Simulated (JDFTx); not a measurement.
**Single-point calculation at one volume of an equation of state, with input and output: Rh**

- system: Rh (1 atom in the cell)
- method: Kohn-Sham DFT of a periodic cell, LDA, PseudoDojo-SR-LDA-0.4.1-standard, no spin polarisation (JDFTx 1.7.0 (patched build))

The structure derives from an entry of the Crystallography Open Database. It belongs to a series of runs on one base structure; here: volume scaled by 1.06.

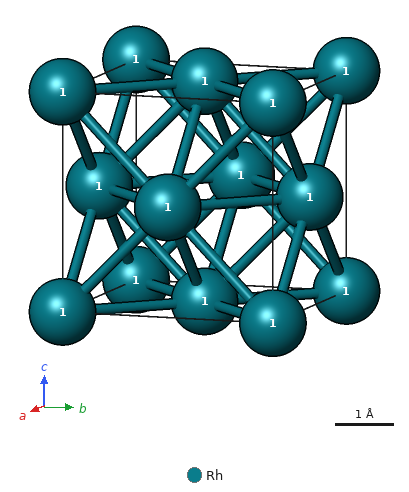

Figure 1. The structure (ball-and-stick view of the cell 4 times as large as that of the calculation, set on its symmetry axes, seen slightly off an axis; atoms are numbered from 1 in the order of the input).

## Results in brief

| quantity | value |
| --- | --- |
| outcome | converged |
| space group (tolerance 0.01 Å) | Fm-3m (225) |
| electrons treated | 17 |
| free energy | −3024.2909 eV |
| Fermi energy | 20.860 eV |
| gap on the k-point mesh | none (metallic) |
| pressure | −22.91 GPa |
| largest force (length of the vector) | under 0.001 eV/Å |
| hardware | 1 thread of Arm Neoverse V2, 24 GiB of memory available, shared host |
| wall time | 27 s |
| peak memory | 0.08 GiB |

The cell is under a tension of 23 GPa at this level, so it is not at its volume of zero pressure.

## Input file
```
lattice Face-Centered Cubic 7.3135129599
coords-type Lattice
ion Rh     0.0000000000     0.0000000000     0.0000000000 1

ion-species pseudo/Rh.upf
elec-cutoff 44
elec-ex-corr lda-PW
kpoint-folding 12 12 12
elec-smearing Fermi 0.0018374661
elec-n-bands 14
electronic-SCF nIterations 100 energyDiffThreshold 1e-09
electronic-minimize nIterations 30 energyDiffThreshold 1e-7
forces-output-coords Cartesian

dump-name run.$VAR
dump End Ecomponents EigStats BandEigs Kpoints Forces Stress
```

Run as:
```bash
jdftx -c 1 -i Rh.in -o Rh.out
```

## Log
```
*************** JDFTx 1.7.0 (patched build) ***************

Input parsed successfully to the following command list (including defaults):
[... the input with its defaults ...]

---------- Setting up symmetries ----------

Found 48 point-group symmetries of the bravais lattice
Found 48 space-group symmetries with basis
Applied RMS atom displacement 0 bohrs to make symmetries exact.

---------- Initializing the Grid ----------
R =
[            0      3.65676      3.65676  ]
[      3.65676            0      3.65676  ]
[      3.65676      3.65676            0  ]
unit cell volume = 97.7953
G =
[   -0.85912    0.85912    0.85912  ]
[    0.85912   -0.85912    0.85912  ]
[    0.85912    0.85912   -0.85912  ]
Minimum fftbox size, Smin = [  32  32  32  ]
Chosen fftbox size, S = [  32  32  32  ]

---------- Exchange Correlation functional ----------
Initalized Slater LDA exchange.
Initalized Perdew-Wang LDA correlation.

---------- Setting up pseudopotentials ----------
Width of ionic core gaussian charges (only for fluid interactions / plotting) set to 0

Reading pseudopotential file 'pseudo/Rh.upf':
  'Rh' pseudopotential, 'SLA  PW   NOGX NOGC' functional
  Generated using ONCVPSP code by D. R. Hamann
  17 valence electrons, 4 orbitals, 6 projectors, 1001 radial grid points, with lMax = 2
    4S    l: 0   occupation:  2.0   eigenvalue: -3.033772
    4P    l: 1   occupation:  6.0   eigenvalue: -1.857024
    4D    l: 2   occupation:  8.0   eigenvalue: -0.225862
    5S    l: 0   occupation:  1.0   eigenvalue: -0.168515
  Core radius for overlap checks: 1.34 bohrs.

Initialized 1 species with 1 total atoms.

Folded 1 k-points by 12x12x12 to 1728 k-points.

---------- Setting up k-points, bands, fillings ----------
Reduced to 72 k-points under symmetry.
Computing the number of bands and number of electrons
Calculating initial fillings.
nElectrons:  17.000000   nBands: 14   nStates: 72

----- Setting up reduced wavefunction bases (one per k-point) -----
average nbasis = 1363.185 , ideal nbasis = 1363.299

---------- Setting up ewald sum ----------
Optimum gaussian width for ewald sums = 1.864225 bohr.
Real space sum over 2197 unit cells with max indices [  6  6  6  ]
Reciprocal space sum over 2197 terms with max indices [  6  6  6  ]

---------- Allocating electronic variables ----------
Initializing wave functions:  linear combination of atomic orbitals
Note: number of bands (14) exceeds available atomic orbitals (10)
Rh pseudo-atom occupations:   s ( 2 0 )  p ( 6 )  d ( 9 )
	FillingsUpdate:  mu: +0.625239236  nElectrons: 17.000000
LCAOMinimize: Iter:   0  F: -110.9691726991485012  |grad|_K:  6.459e-03  alpha:  1.000e+00
	FillingsUpdate:  mu: +0.765594970  nElectrons: 17.000000
LCAOMinimize: Iter:   1  F: -111.1267541769546767  |grad|_K:  1.447e-04  alpha:  4.900e-01  linmin: -2.794e-01  cgtest:  8.912e-01
LCAOMinimize: Encountered beta<0, resetting CG.
[... 6 lines of inner loops ...]
LCAOMinimize: Iter:   4  F: -111.1268274094435071  |grad|_K:  3.648e-07  alpha:  4.734e-01  linmin:  2.082e-04  cgtest: -1.405e-03
	FillingsUpdate:  mu: +0.768511554  nElectrons: 17.000000
LCAOMinimize: Iter:   5  F: -111.1268274102790343  |grad|_K:  1.498e-08  alpha:  8.992e-01  linmin:  3.087e-02  cgtest: -1.686e-01
LCAOMinimize: Converged (|Delta F|<1.000000e-06 for 2 iters).

-------- Electronic minimization -----------
Will mix electronic density at each iteration.
	FillingsUpdate:  mu: +0.768511554  nElectrons: 17.000000
	FillingsUpdate:  mu: +0.766823911  nElectrons: 17.000000
SCF: Cycle:  0   F: -111.140530790331624   dF: -1.370e-02   |Residual|: 1.894e-02   |deigs|: 9.927e-01
	FillingsUpdate:  mu: +0.766952057  nElectrons: 17.000000
SCF: Cycle:  1   F: -111.140633507870888   dF: -1.027e-04   |Residual|: 9.504e-03   |deigs|: 8.963e-03
	FillingsUpdate:  mu: +0.766707966  nElectrons: 17.000000
SCF: Cycle:  2   F: -111.140640156808473   dF: -6.649e-06   |Residual|: 1.186e-03   |deigs|: 1.239e-03
	FillingsUpdate:  mu: +0.766506720  nElectrons: 17.000000
SCF: Cycle:  3   F: -111.140640999194289   dF: -8.424e-07   |Residual|: 6.256e-04   |deigs|: 4.960e-04
	FillingsUpdate:  mu: +0.766625690  nElectrons: 17.000000
SCF: Cycle:  4   F: -111.140641120112733   dF: -1.209e-07   |Residual|: 4.856e-04   |deigs|: 2.572e-04
	FillingsUpdate:  mu: +0.766580334  nElectrons: 17.000000
SCF: Cycle:  5   F: -111.140641218321704   dF: -9.821e-08   |Residual|: 7.292e-05   |deigs|: 1.573e-04
	FillingsUpdate:  mu: +0.766573609  nElectrons: 17.000000
SCF: Cycle:  6   F: -111.140641224018864   dF: -5.697e-09   |Residual|: 4.114e-05   |deigs|: 7.779e-05
	FillingsUpdate:  mu: +0.766576194  nElectrons: 17.000000
SCF: Cycle:  7   F: -111.140641225046664   dF: -1.028e-09   |Residual|: 1.138e-05   |deigs|: 4.857e-05
	FillingsUpdate:  mu: +0.766579403  nElectrons: 17.000000
SCF: Cycle:  8   F: -111.140641225079762   dF: -3.310e-11   |Residual|: 2.181e-05   |deigs|: 4.776e-05
	FillingsUpdate:  mu: +0.766577243  nElectrons: 17.000000
SCF: Cycle:  9   F: -111.140641225336211   dF: -2.564e-10   |Residual|: 1.539e-06   |deigs|: 1.468e-04
SCF: Converged (|Delta E|<1.000000e-09 for 2 iters).

Setting wave functions to eigenvectors of Hamiltonian

# Stress tensor in Cartesian coordinates [Eh/a0^3]:
[  0.000778585            0            0  ]
[            0  0.000778585            0  ]
[            0            0  0.000778585  ]

# Ionic positions in lattice coordinates:
ion Rh   0.000000000000000   0.000000000000000   0.000000000000000 1

# Forces in Cartesian coordinates:
force Rh  -0.000000000000000  -0.000000000000000   0.000000000000000 1

# Energy components:
   Eewald =      -90.5874609564525173
       EH =       19.6093002435306083
     Eloc =      -73.0093093078143625
      Enl =        6.8371142404977228
      Exc =      -18.8068941270456342
 Exc_core =        6.1782932821800891
       KE =       38.6386540792405171
-------------------------------------
     Etot =     -111.1403025458635909
       TS =        0.0003386794726229
-------------------------------------
        F =     -111.1406412253362106

IonicMinimize: Iter:   0  F: -111.140641225336211  |grad|_K:  0.000e+00
IonicMinimize: Converged (|grad|_K<1.000000e-04).

#--- Lowdin population analysis ---
# oxidation-state Rh +0.097

Dumping 'run.eigStats' ...
	eMin: -2.122510 at state 0 ( [ +0.000000 +0.000000 +0.000000 ] spin 0 )
	HOMO: +0.763816 at state 10 ( [ +0.000000 +0.083333 +0.333333 ] spin 0 )
	mu  : +0.766577
	LUMO: +0.767954 at state 20 ( [ +0.000000 +0.166667 +0.333333 ] spin 0 )
	eMax: +1.697472 at state 71 ( [ +0.250000 +0.500000 -0.250000 ] spin 0 )
	HOMO-LUMO gap: +0.004138
	Optical gap  : +0.007084 at state 20 ( [ +0.000000 +0.166667 +0.333333 ] spin 0 )
Done!
```
